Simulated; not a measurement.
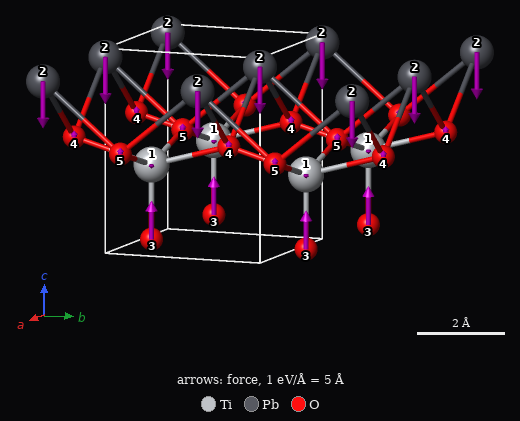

Starting geometry of a crystal of TiPbO$_{3}$ (built on the measured structure type) with the computed forces as purple arrows. The picture is a ball-and-stick view of the cell of the calculation, repeated 2 × 2 × 1 with one cell outlined, seen slightly off an axis.

Theory: DFT, PBEsol, plane waves, PAW. Settings: plane-wave cutoff 420 eV; k-point mesh 6 × 6 × 6; occupations fermi dirac; smearing width 0.02 eV; no spin polarisation; cell and atoms relaxed; force threshold 0.005 eV/Å.

**Is this structure relaxed? If not, where do the atoms go?**

It isn't relaxed: the largest force vector, on Pb2, is 0.22 eV/Å. Measured relative to the changing cell, the final displacements run against the starting forces (cosine between the two patterns −0.97). The largest move relative to the cell is that of O3, 0.14 Å along −c. By element the largest moves are O 0.14 Å, Pb 0.14 Å, Ti 0.06 Å. The volume changes by −9.6 %, with a = b 3.839 → 3.855 Å (+0.4 %), c 4.779 → 4.288 Å (−10.3 %). Some distances before and after: Ti1–O4 1.992 → 1.966 Å, Ti1–O3 1.740 → 1.759 Å, Pb2–O4 2.484 → 2.492 Å. Among the angles between lasting bonds that change: O4–Ti1–O4 149.1° → 157.2°, Ti1–O5–Ti1 149.1° → 157.2°, O3–Ti1–O4 105.5° → 101.4°. The space group stays P4mm (No. 99). The energy falls by 75.5 meV per cell of the calculation in 14 accepted moves (17 points after the start). The largest force component goes from 0.22 to 0.0033 eV/Å. The pressure goes from −5.22 to 0.01 GPa. At 3 points the geometry stayed and the basis and grid were re-selected for the new cell (energy shift of 10.0 meV per cell of the calculation at most each time).

Run time: the PBEsol relaxation behind this (5 atoms in its input) took 60 s of wall time on 4 threads of Arm Neoverse N1, with a peak memory of 0.47 GiB. The command was `dft run input.yaml --threads 4 --pin off --max-ram 7372MiB --backend cpu --events-out ev --progress --plain --runs-dir out`. The host was shared, and the program was a development build.
